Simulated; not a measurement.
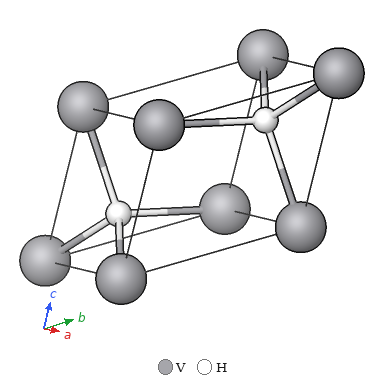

System: VH₂, space group Fm-3m (No. 225). The picture shows the cell.

Structure:
```
CELL_PARAMETERS angstrom
0.00000 2.08437 2.08437
2.08437 0.00000 2.08437
2.08437 2.08437 0.00000
ATOMIC_POSITIONS crystal
V 0.00000 0.00000 0.00000
H 0.25000 0.25000 0.25000
H 0.75000 0.75000 0.75000
```

Calculation: mode Grüneisen parameters, minus d ln(frequency) over d ln(volume), from cells at 0.98 and 1.02 times the rest volume with shape and atoms relaxed, modes matched by rank; plane waves with PAW datasets, Γ-centred k mesh. Level: PBEsol, no spin polarisation.

wave cutoff 420 eV; k mesh 18×18×18; occupations Fermi–Dirac; smearing width 0.15 eV; phonon method linear response; q mesh 1×1×1.

What does the calculation give for the mode Grüneisen parameters against frequency?

They run from 1.05 to 1.36; none is negative, so every mode shown stiffens under compression.

| at | frequency (cm⁻¹) | γ |
| --- | --- | --- |
| (0 0 0) | 1200.4 | 1.36 |
| (0 0 0) | 1200.4 | 1.36 |
| (0 0 0) | 1200.4 | 1.36 |
| (0 0 0) | 1379.5 | 1.05 |
| (0 0 0) | 1379.5 | 1.05 |
| (0 0 0) | 1379.5 | 1.05 |

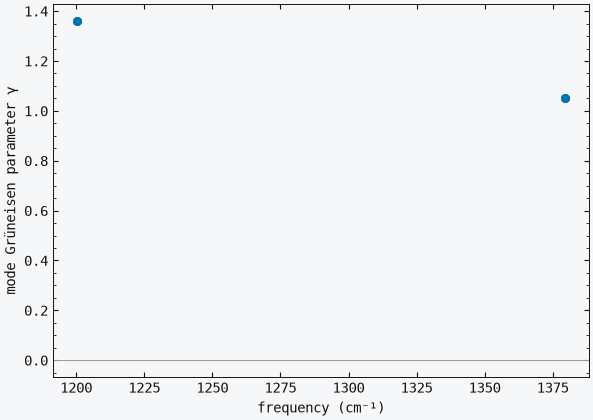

Limits of the calculation: metal sensitive to the k mesh.

Wall times: PBEsol single point (2 runs, 3 atoms), 2.4 to 2.7 s each; PBEsol cell relaxation (3 atoms), 13 s; PBEsol phonon run (3 runs), 24 to 31 s each. They ran on one thread of Arm Neoverse V1 or Arm Neoverse V2. The times give a sense of scale, and aren't a controlled comparison. The hosts were shared, and the program was a development build.
